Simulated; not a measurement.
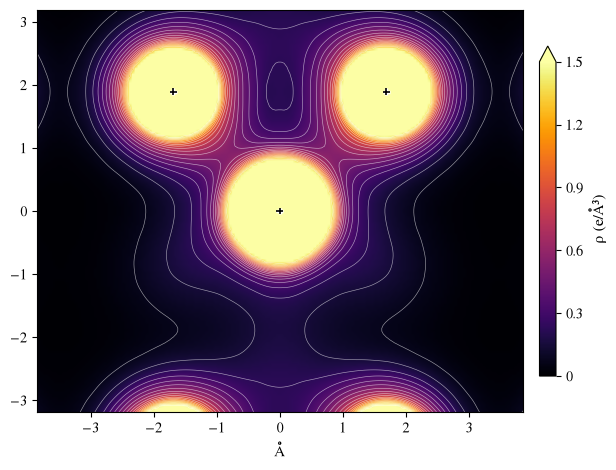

The valence charge density (pseudo) on a plane through atoms (crosses mark nuclei in the plane).

These are results of an electronic-structure code, DFT PBE+D3(BJ), scalar-relativistic, plane waves, PAW, not measurements.

Candidates:
A. LiW$_{12}$Se$_{24}$ (cell with a defect), a = 9.60 Å, b = 9.60 Å, c = 9.60 Å, α = 72.58°, β = 72.58°, γ = 72.58°. The program warned that a starting moment wasn't kept; spin-polarised, but the moments vanished.
B. WSe$_{2}$, a = 3.28 Å, b = 3.28 Å, c = 7.01 Å, α = 90.00°, β = 90.00°, γ = 120.00°. Space group P-6m2; a structure from a database of computed crystals, not necessarily the ambient phase.

### Which system is this?

Candidate B: WSe$_{2}$ on the (110) plane of the conventional cell, which holds W and Se. W–Se (2.53 Å): the density is about 0.55 e/Å³ at the midpoint.

Cost: of two timed runs behind this (inputs of 3 to 37 atoms), the shorter took 36 s of wall time and the longer 16 min, on 2 to 4 threads of Arm Neoverse V1 or Intel Xeon Platinum 8259CL (Skylake/Cascade Lake). The hosts were shared, and the program was a development build.
